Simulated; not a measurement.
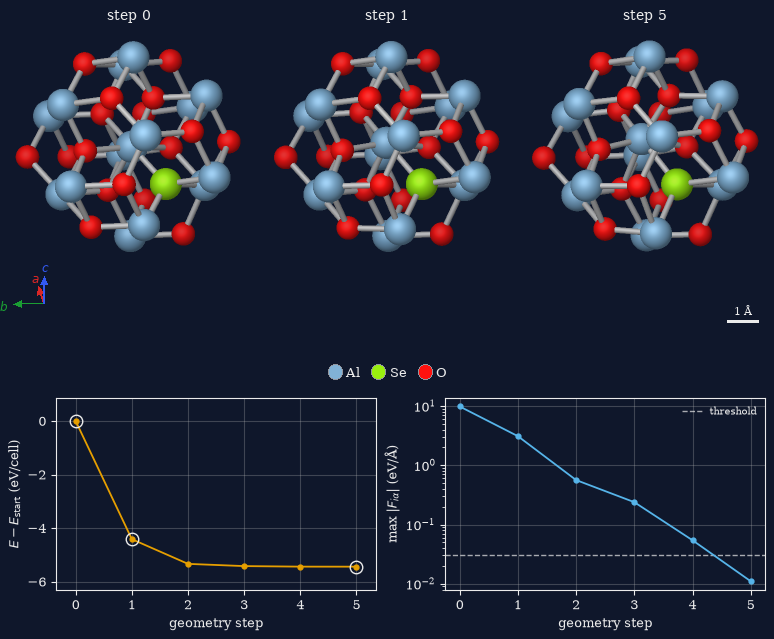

Frames of a relaxation of a defect cell of composition Al$_{16}$SeO$_{23}$, marked on the history of the run. Style: ball-and-stick. Shown: the atoms within 4.2 Å of the atom that moves most (axes of the conventional cell (2 times the calculation's cell) (origin shifted)), from a free direction. Lengths and directions refer to the drawn axes.

These are results of DFT PBE, scalar-relativistic, plane waves, PAW, not measurements. Settings: plane-wave cutoff 420 eV; k-point mesh 2 × 2 × 2; occupations gaussian; smearing width 0.02 eV; mesh shifted by (0.5, 0.5, 0.5); no spin polarisation; atoms relaxed in a fixed cell; force threshold 0.03 eV/Å; at most 40 steps.

Q: Describe the path.

A: The energy falls by 5.438 eV per cell of the calculation in 5 geometry steps. Largest force component: 9.8 eV/Å at the start, 0.011 eV/Å at the end. The largest moves, 0.35 Å, are those of Al atoms. Largest moves by element: Al 0.35 Å, Se 0.16 Å, O 0.13 Å. The lattice vectors keep their values. Some distances before and after: Al–Se 1.874 → 2.144 Å, Al–Se 1.991 → 2.234 Å, Al–O 1.991 → 1.765 Å, Al–O 1.991 → 2.111 Å. Among the angles between lasting bonds that change: O–Al–O 90.8° → 102.9°, Se–Al–O 101.2° → 90.3°, Al–O–Al 93.6° → 103.2°. From step 0 to 1: Al atoms move most (0.19 Å), energy −4.412 eV per cell of the calculation. From step 1 to 5: Al atoms move most (0.16 Å), energy −1.026 eV per cell of the calculation.

Limits of the set-up: the periodic images lie only 7.1 Å apart, so the values are limited by the cell's size.

Time and hardware: the PBE relaxation behind this (40 atoms in its input) took 23 s of wall time on 8 threads of Arm Neoverse V2, with a peak memory of 1 GiB. Command: `dft run input.yaml --threads 8 --pin off --max-ram 16384MiB --backend cpu --events-out ev --progress --plain --runs-dir out`. The host was shared with other jobs. The program was a development build.
